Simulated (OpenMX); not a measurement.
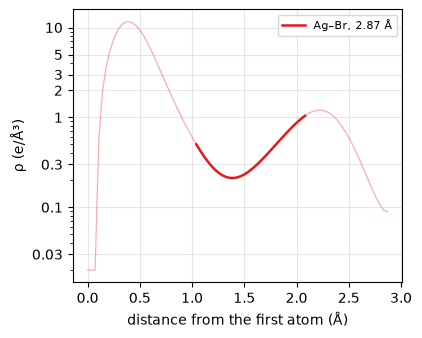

AgBr. Valence charge density (pseudo) along straight lines between neighbouring atoms. Thin, pale parts lie inside the atomic spheres.

Space group Fm-3m; spin-polarised.

All numbers below come from OpenMX Kohn-Sham DFT of a periodic cell, PBE with D3(BJ), DFT+U, OpenMX 2013 PBE set (OpenMX 3.8.5).

Core electrons are replaced by pseudopotentials, and the valence fields are smoothed inside the atomic spheres.

Input

```
from ase import Atoms
from ase.calculators.openmx import OpenMX
from ase.calculators.mixing import SumCalculator
from dftd3.ase import DFTD3

atoms = Atoms(['Ag', 'Br'],
              cell=[[0.0, 2.87015, 2.87015], [2.87015, 0.0, 2.87015], [2.87015, 2.87015, 0.0]],
              scaled_positions=[[0.0, 0.0, 0.0], [0.5, 0.5, 0.5]],
              pbc=True)

def calculator():
    omx = OpenMX(
        label='AgBr',
        command='openmx',
        nohup=True,
        xc='GGA-PBE',
        kpts=(7, 7, 7),
        system_currentdirectory='./',
        data_path='./DFT_DATA13',
        level_of_fileout=1,
        definition_of_atomic_species=[['Ag', 'Ag7.0-s3p2d2', 'Ag_PBE13'], ['Br', 'Br7.0-s3p2d2', 'Br_PBE13']],
        hubbard_u_values=[['Ag', '1s', '0.0', '2s', '0.0', '3s', '0.0', '1p', '0.0', '2p', '0.0', '1d', '4.5', '2d', '0.0'], ['Br', '1s', '0.0', '2s', '0.0', '3s', '0.0', '1p', '0.0', '2p', '0.0', '1d', '0.0', '2d', '0.0']],
        atoms_speciesandcoordinates_unit='Ang',
        atoms_speciesandcoordinates=[['1', 'Ag', '0', '0', '0', 8.75, 8.25, 'ex'], ['2', 'Br', '0', '0', '0', 3.5, 3.5, 'off']],
        scf_spinpolarization='on',
        scf_hubbard_u=True,
        scf_hubbard_occupation='dual',
        scf_electronictemperature=580.226,
        scf_energycutoff=400.0,
        scf_maxiter=120,
        scf_eigenvaluesolver='band',
        scf_mixing_type='rmm-diis',
        scf_init_mixing_weight=0.05,
        scf_min_mixing_weight=0.001,
        scf_max_mixing_weight=0.3,
        scf_mixing_history=8,
        scf_mixing_startpulay=20,
        scf_criterion=1e-07,
        band_dispersion=True,
        band_nkpath=10,
        band_kpath=[['9', '0.000000', '0.000000', '0.000000', '0.500000', '0.000000', '0.500000', 'G', 'X'], ['5', '0.500000', '0.000000', '0.500000', '0.500000', '0.250000', '0.750000', 'X', 'W'], ['4', '0.500000', '0.250000', '0.750000', '0.375000', '0.375000', '0.750000', 'W', 'K'], ['10', '0.375000', '0.375000', '0.750000', '0.000000', '0.000000', '0.000000', 'K', 'G'], ['8', '0.000000', '0.000000', '0.000000', '0.500000', '0.500000', '0.500000', 'G', 'L'], ['6', '0.500000', '0.500000', '0.500000', '0.625000', '0.250000', '0.625000', 'L', 'U'], ['4', '0.625000', '0.250000', '0.625000', '0.500000', '0.250000', '0.750000', 'U', 'W'], ['7', '0.500000', '0.250000', '0.750000', '0.500000', '0.500000', '0.500000', 'W', 'L'], ['6', '0.500000', '0.500000', '0.500000', '0.375000', '0.375000', '0.750000', 'L', 'K'], ['4', '0.625000', '0.250000', '0.625000', '0.500000', '0.000000', '0.500000', 'U', 'X']],
    )
    return SumCalculator([omx, DFTD3(method='pbe', damping='d3bj')])

atoms.calc = calculator()
print('forces_eV_A', atoms.get_forces().round(6).tolist())
print('energy_eV', round(atoms.get_potential_energy(), 6))
print('dispersion_eV', round(atoms.calc.mixer.calcs[1].get_potential_energy(atoms), 6))
```

Run with:

```sh
python run.py > run.log
```

Below, planes, directions and counts refer to the conventional cell (a = 5.74 Å, b = 5.74 Å, c = 5.74 Å, α = 90.00°, β = 90.00°, γ = 90.00°).

### What can be read from the curves?

Ag–Br (2.87 Å): ρ is about 0.22 e/Å³ halfway.

The PBE+D3(BJ)+U band structure behind this (2 atoms in its input) took 1.9 min of wall time on one thread of Arm Neoverse V2. The host was shared with other jobs.
